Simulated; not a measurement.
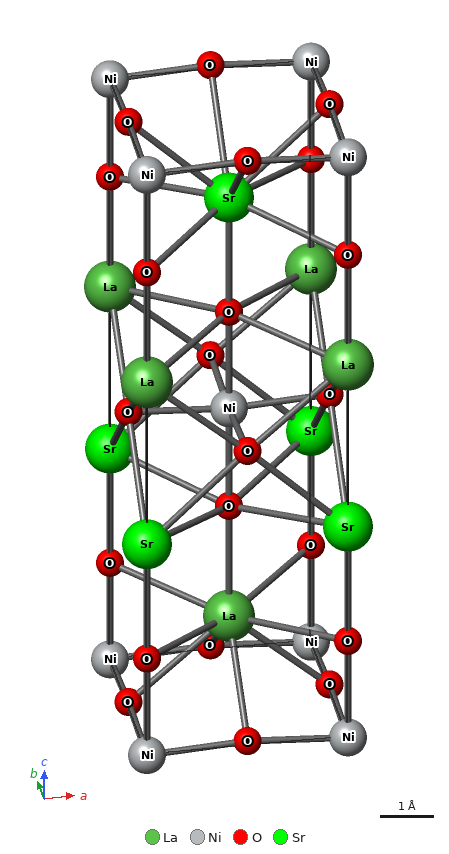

The image is a ball-and-stick drawing of a crystal, viewed from a general direction. Atoms at the boundary of the conventional unit cell (the box) are drawn once for each face, edge or corner they touch.

Bonding distances used: La–O up to 3.23 Å, Ni–O up to 2.47 Å, O–Sr up to 3.35 Å (cut-off distances).

### Count the atoms and give the formula.

SrLaNiO₄. The cell holds 2 Sr, 2 La, 2 Ni, 8 O, counting shared atoms by their share.

### Which of the 230 space groups is it?

I4mm (No. 107).

### What is the coordination of Ni?

Six O in a distorted octahedral arrangement at about 1.9 to 2.1 Å.

### What are the neighbours of La?

Each La has nine O at about 2.4 to 2.8 Å.

The initial geometry was a structure listed in the Materials Project. Earlier steps of the study, as a rule a relaxation of our own, may have changed the cell and positions, so they can lie some per cent off the listed ones. It was run through an electronic-structure code as a DFT input.

The PBE+U single point behind this (7 atoms in its input) needed 8.3 s on 8 threads of Arm Neoverse V1, with a peak memory of 0.73 GiB. The host was shared with other jobs. The program was a development build.
